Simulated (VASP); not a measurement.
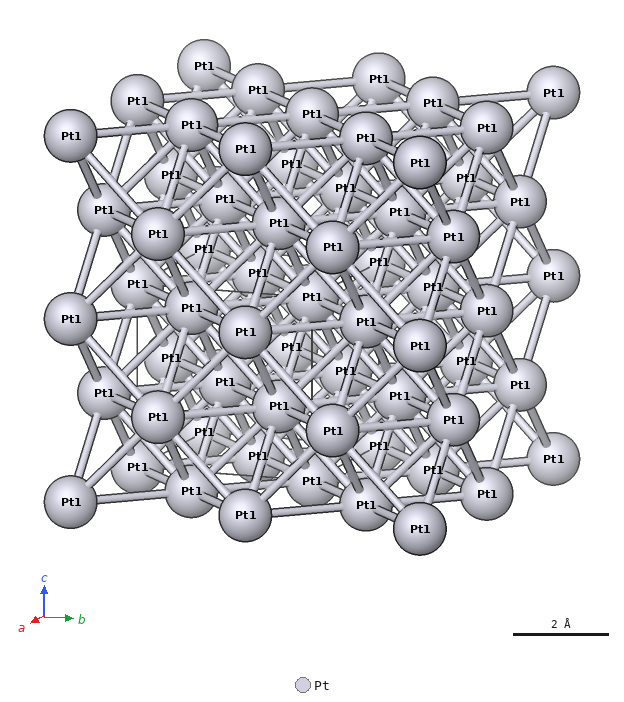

**Figure 1.** The input geometry of run 1 (ball-and-stick view of the cell 4 times as large as that of the calculation, set on its symmetry axes, repeated 2 × 2 × 2, seen slightly off an axis; atoms are numbered from 1 in the order of the input). Near neighbours in the crystal (not all of them lie inside the picture): Pt has 12 Pt at 2.81 Å.

**What a change does: single-point calculation on Pt**

System: Pt (Fm-3m, 1 atom in the cell).
Method of run 1: Kohn-Sham DFT of a periodic cell, PBE, spin-orbit coupling, VASP PAW PBE potentials, recommended (VASP 6.6.1).

The structure derives from an entry of the Crystallography Open Database. 

## INCAR, run 1
```
PREC = Accurate
ENCUT = 520
EDIFF = 1E-7
ISMEAR = 0
SIGMA = 0.1
LREAL = False
LASPH = True
NELM = 100
ALGO = Normal
ISIF = 2
LWAVE = False
LCHARG = False
MAGMOM = 0 0 0
LORBIT = 11
LSORBIT = True
GGA_COMPAT = False
LMAXMIX = 4
GGA = PE
KPAR = 4
```

## KPOINTS, run 1
```
Automatic mesh
0
Gamma
  18 18 18
```

## POSCAR, run 1
```
Pt                                      
1.0
    0.0000000000      1.9859745262      1.9859745262
    1.9859745262      0.0000000000      1.9859745262
    1.9859745262      1.9859745262      0.0000000000
  Pt            
     1
Direct
     0.0000000000000000    0.0000000000000000    0.0000000000000000
```

Command:
```bash
cat potpaw_PBE.64/Pt/POTCAR > POTCAR
mpirun -np 4 vasp_ncl > vasp.out
```

Hardware: 4 threads of Intel Xeon (Sapphire Rapids), 256 GiB of memory available, shared host.

## OSZICAR and lines of OUTCAR (run 1)
```
N       E                     dE             d eps       ncg     rms          rms(c)
DAV:   1     0.514660027795E+02    0.51466E+02   -0.50885E+03  7124   0.105E+03
DAV:   2    -0.578690174664E+01   -0.57253E+02   -0.53835E+02  7610   0.236E+02
DAV:   3    -0.687283607639E+01   -0.10859E+01   -0.10684E+01  8422   0.316E+01
DAV:   4    -0.687869855880E+01   -0.58625E-02   -0.58606E-02  7714   0.247E+00
DAV:   5    -0.687876017508E+01   -0.61616E-04   -0.61614E-04  7740   0.263E-01    0.132E+01
DAV:   6    -0.653908124467E+01    0.33968E+00   -0.49445E-01  7264   0.873E+00    0.722E+00
DAV:   7    -0.650225169768E+01    0.36830E-01   -0.81427E-02  7638   0.353E+00    0.293E+00
DAV:   8    -0.649903632482E+01    0.32154E-02   -0.29681E-03  7410   0.545E-01    0.123E+00
DAV:   9    -0.649882211235E+01    0.21421E-03   -0.49770E-04  7898   0.238E-01    0.166E-01
DAV:  10    -0.649880708132E+01    0.15031E-04   -0.17418E-05  7532   0.479E-02    0.124E-02
DAV:  11    -0.649881092161E+01   -0.38403E-05   -0.87969E-07  7550   0.109E-02    0.103E-02
DAV:  12    -0.649881132320E+01   -0.40159E-06   -0.88116E-08  6680   0.300E-03    0.136E-03
DAV:  13    -0.649881128018E+01    0.43019E-07   -0.34739E-09  3682   0.590E-04
   1 F= -.64988113E+01 E0= -.64946359E+01  d E =-.835075E-02  mag=    -0.0000    -0.0000     0.0000
[... from OUTCAR:]
  free energy    TOTEN  =        -6.49881128 eV
  energy without entropy =       -6.49046053  energy(sigma->0) =       -6.49463590
 E-fermi :  10.6173     XC(G=0): -13.2665     alpha+bet :-15.9939
  free  energy   TOTEN  =        -6.4988112802 eV
  energy  without entropy=       -6.4904605266  energy(sigma->0) =       -6.49463590
```

For run 2 the input was changed thus:
```diff
-    0.0000000000      1.9859745262      1.9859745262
-    1.9859745262      0.0000000000      1.9859745262
-    1.9859745262      1.9859745262      0.0000000000
+    0.0000000000      2.0249250919      2.0249250919
+    2.0249250919      0.0000000000      2.0249250919
+    2.0249250919      2.0249250919      0.0000000000
```

What does this change do to the results?

With the same functional and potentials, run 2 lies 37.1 meV per atom higher. The pressure goes from −0.01 to −12.09 GPa. The volume per atom goes from 15.67 to 16.61 Å³. The cell is scaled evenly with the atoms at fixed fractional positions, so −ΔP/Δ ln V estimates the bulk modulus midway between the two volumes: about 210 GPa. The number of SCF iterations is the same. The plane waves at Γ go from 888.0 to 918.0.

## OSZICAR and lines of OUTCAR (run 2)
```
N       E                     dE             d eps       ncg     rms          rms(c)
DAV:   1     0.513575700173E+02    0.51358E+02   -0.50564E+03  7124   0.105E+03
DAV:   2    -0.573438250446E+01   -0.57092E+02   -0.53751E+02  7542   0.233E+02
DAV:   3    -0.683926563714E+01   -0.11049E+01   -0.10834E+01  8502   0.314E+01
DAV:   4    -0.684535114537E+01   -0.60855E-02   -0.60835E-02  7662   0.248E+00
DAV:   5    -0.684541725429E+01   -0.66109E-04   -0.66108E-04  7836   0.271E-01    0.113E+01
DAV:   6    -0.649458148935E+01    0.35084E+00   -0.55673E-01  7228   0.911E+00    0.627E+00
DAV:   7    -0.646465121227E+01    0.29930E-01   -0.68076E-02  7750   0.316E+00    0.286E+00
DAV:   8    -0.646189445367E+01    0.27568E-02   -0.23960E-03  7398   0.467E-01    0.119E+00
DAV:   9    -0.646175637699E+01    0.13808E-03   -0.29889E-04  7904   0.177E-01    0.154E-01
DAV:  10    -0.646174259744E+01    0.13780E-04   -0.14780E-05  7530   0.433E-02    0.121E-02
DAV:  11    -0.646174637522E+01   -0.37778E-05   -0.10025E-06  7436   0.124E-02    0.119E-02
DAV:  12    -0.646174680966E+01   -0.43444E-06   -0.13208E-07  7990   0.360E-03    0.166E-03
DAV:  13    -0.646174676323E+01    0.46430E-07   -0.14043E-09  3704   0.416E-04
   1 F= -.64617468E+01 E0= -.64573102E+01  d E =-.887322E-02  mag=     0.0000     0.0000     0.0000
[... from OUTCAR:]
  free energy    TOTEN  =        -6.46174676 eV
  energy without entropy =       -6.45287354  energy(sigma->0) =       -6.45731015
 E-fermi :   9.5769     XC(G=0): -12.9219     alpha+bet :-15.0886
  free  energy   TOTEN  =        -6.4617467632 eV
  energy  without entropy=       -6.4528735426  energy(sigma->0) =       -6.45731015
```

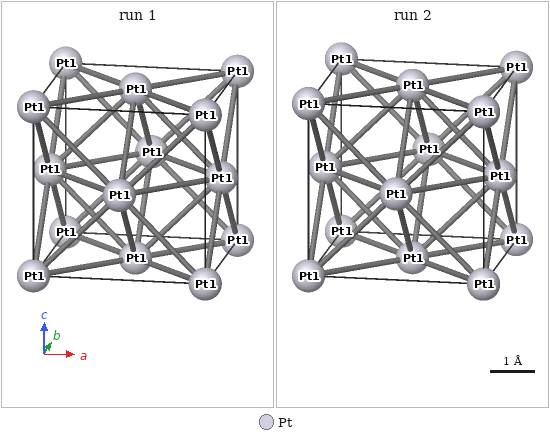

**Figure 2.** The two input geometries at one scale (ball-and-stick view of the cell 4 times as large as that of the calculation, set on its symmetry axes, seen slightly off an axis). No atom moves by more than 0.005 Å relative to the cell. Cell: a = b = c 3.972 → 4.050 Å (+2.0 %). Volume +6.0 %. Among the contacts that change: Pt1–Pt1 2.809 → 2.864 Å.

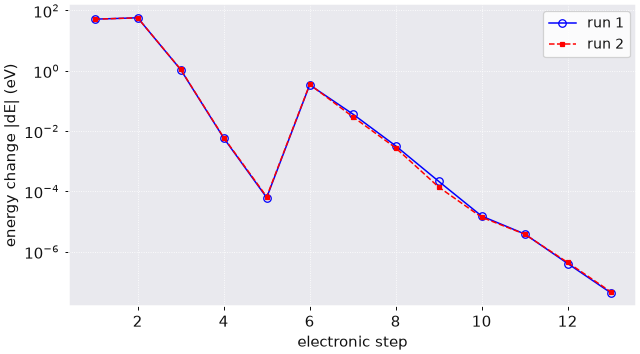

**Figure 3.** Convergence of the two runs: energy change |dE| against the electronic step. Run 1 takes 13 steps in all, and run 2 takes 13.

## The two runs side by side

```csv
quantity,run 1,run 2
outcome,converged,converged
free energy per atom (eV),−6.4988,−6.4617
"energy per atom, smearing taken to zero (eV)",−6.4946,−6.4573
gap on the mesh (eV),0.00,0.00
pressure (GPa),−0.01,−12.09
volume per atom (Å³),15.67,16.61
largest force (eV/Å),0.000,0.000
SCF iterations,13,13
irreducible k-points,195,195
net moment of the cell (μB),0.00,0.00
plane waves at Γ,888,918
```

For run 2: The cell is under a tension of 12.1 GPa at this level, so it is not at its volume of zero pressure.

Cost: of two timed runs behind this (PBE single point with spin-orbit coupling), the shorter took 30 s of wall time and the longer 32 s, on 4 MPI ranks of Intel Xeon Platinum 8488C (Sapphire Rapids). The machines were shared, so the times are rough.
